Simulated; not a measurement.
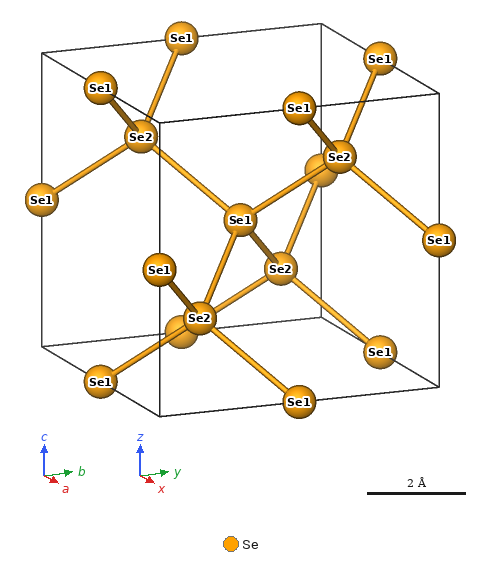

Solid Se (Fd-3m): the ratio of the cell's length along [111] to its lengths across, counted as 1 for the reference, is changed at fixed volume (a trigonal path), with the atoms kept at their fractional coordinates. x, y and z are the Cartesian axes of the input. The picture shows the reference cell. The picture is a ball-and-stick view of the conventional cell (4 times the calculation's cell), seen slightly off an axis. Lengths and directions refer to the drawn axes.

Theory: DFT PBEsol, scalar-relativistic, plane waves, PAW. Settings: plane-wave cutoff 420 eV; k-point mesh 14 × 14 × 14; occupations gaussian; smearing width 0.15 eV; no spin polarisation. Energies (free energies at the smearing named) are counted from the cell as listed in its source, which wasn't relaxed.

```
Se
1.0
     0.00000    3.12557    3.12557
     3.12557    0.00000    3.12557
     3.12557    3.12557    0.00000
Se
2
Direct
  0.50000 0.50000 0.50000
  0.75000 0.75000 0.75000
```

Question: Give the energy at each point (the relative ratio: 0.50, 0.71, 1.00, 1.41, 2.00).

Answer:
| axial ratio over its reference value | energy change (meV/atom) |
| --- | --- |
| 0.50 | 2453 |
| 0.71 | −188 |
| 1.00 | 0 |
| 1.41 | 66 |
| 2.00 | 249 |

Of the computed points the lowest is at the relative ratio 0.71, −188 meV/atom. At the ends of the scan the energy is 2453 meV/atom (0.50) and 249 meV/atom (2.00). The distortion takes the space group from Fd-3m to R-3m. At the relative ratio 2.00 the cell of the drawing goes a 6.251 → 7.017 Å, b 6.251 → 7.017 Å, c 6.251 → 7.017 Å, α 90.0° → 60.0°, β 90.0° → 60.0°, γ 90.0° → 60.0°.

Timing: 5 of the runs behind this (PBEsol single point; inputs of 2 atoms) needed 5.8 to 19 s of wall time each (median 16 s), on one thread (processor not recorded). The program was a development build.
